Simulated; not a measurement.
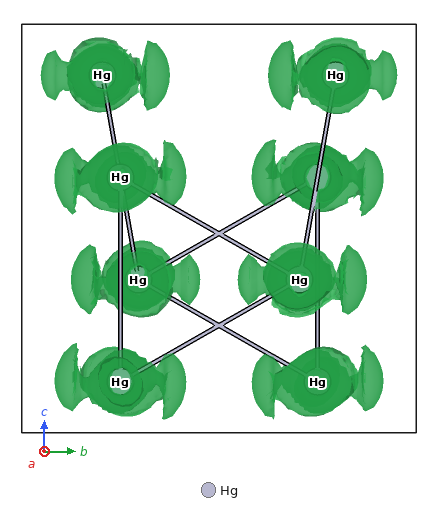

*Hg. Density of the Kohn–Sham states from −4.3 to −2.2 eV about the Fermi level (the middle third of the occupied valence band), scaled to one electron a cell: green surface at 0.015 1/Å³, in the conventional cell seen along the a axis.*

Space group I-42d. Spin-orbit coupling, left out here, splits and shifts the levels of such heavy elements, by tenths of an eV up to several eV. The cell comes from a database of computed structures, not from a measurement.

The calculation used DFT PBE, scalar-relativistic, plane waves, PAW.

The plotted fields are those of the smooth pseudo-waves, so they aren't physical inside the PAW spheres.

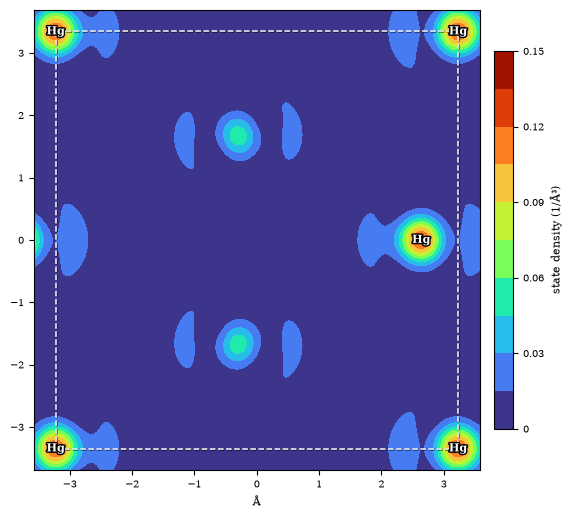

Second picture: a map on the (100) plane of the conventional cell.

> Which atoms and orbitals make up these states?

Projected on a minimal set of atomic orbitals (Löwdin), they are Hg 6s (90 %) and Hg 5d (10 %).

Of two timed runs behind this (inputs of 4 atoms), the shorter took 63 s of wall time and the longer 90 s, on one thread of Arm Neoverse N1. The hosts were shared with other jobs. The program was a development build.
